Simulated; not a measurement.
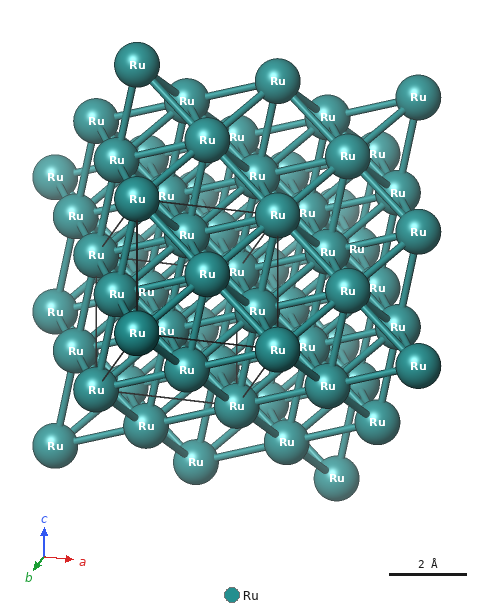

Reference structure: a symmetric starting cell of Ru. A ball-and-stick model of the conventional cell (4 times the calculation's cell), repeated 2 × 2 × 2 with one cell outlined, seen from a free direction. Lengths and directions refer to the drawn axes.

Computed with an electronic-structure code, DFT PBE, scalar-relativistic, plane waves, PAW. (plane-wave cutoff 420 eV; k-point mesh 18 × 18 × 18; occupations gaussian; smearing width 0.1 eV; no spin polarisation)

The variant: All lengths are scaled by +4.2 % (volume +13.1 %), the atoms keeping their fractional coordinates. No relaxation follows. The starting cell wasn't computed here and needn't be at equilibrium, so the pressure needn't be due to the change alone.

Input
```yaml
crystal:
  lattice:
    - [0.0, 1.9954683, 1.9954683]
    - [1.9954683, 0.0, 1.9954683]
    - [1.9954683, 1.9954683, 0.0]
  atoms:
    - { symbol: Ru, position: [0.0, 0.0, 0.0] }
basis:
  ecutwfc: 420
kpoints:
  mp_grid: { grid: [18, 18, 18] }
hamiltonian:
  xc: pbe
scf:
  occupations: { method: gaussian, width: 0.1 }
output:
  forces: true
  stress: true
  eigenvalues: true
```

Command:
```bash
dft run input.yaml --threads 1 --pin off --max-ram 1331MiB --backend cpu --events-out ev --progress --plain --runs-dir out
```

Q: What does the calculation give for the changed structure?

A: The pressure is −30.2 GPa (not all of it need come from the change, since the unchanged cell can be under pressure at this level too). All forces vanish by symmetry. Near-neighbour distances before and after: Ru–Ru 2.708 → 2.822 Å. The space group stays Fm-3m (No. 225).

Drawn alike, the variant:

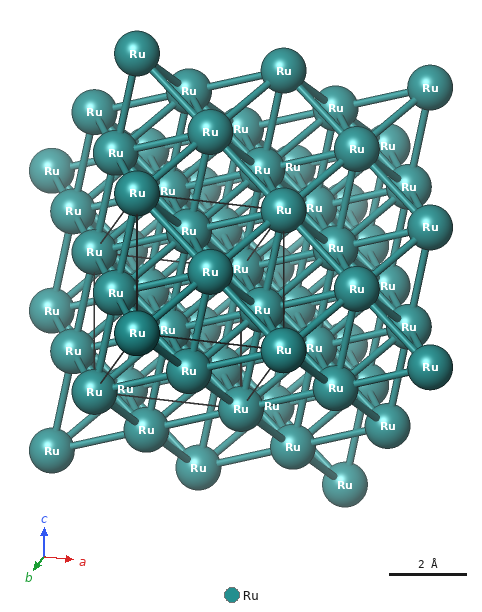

Time and hardware: the PBE single point behind this took 1.7 s on one thread (processor not recorded). The program was a development build.
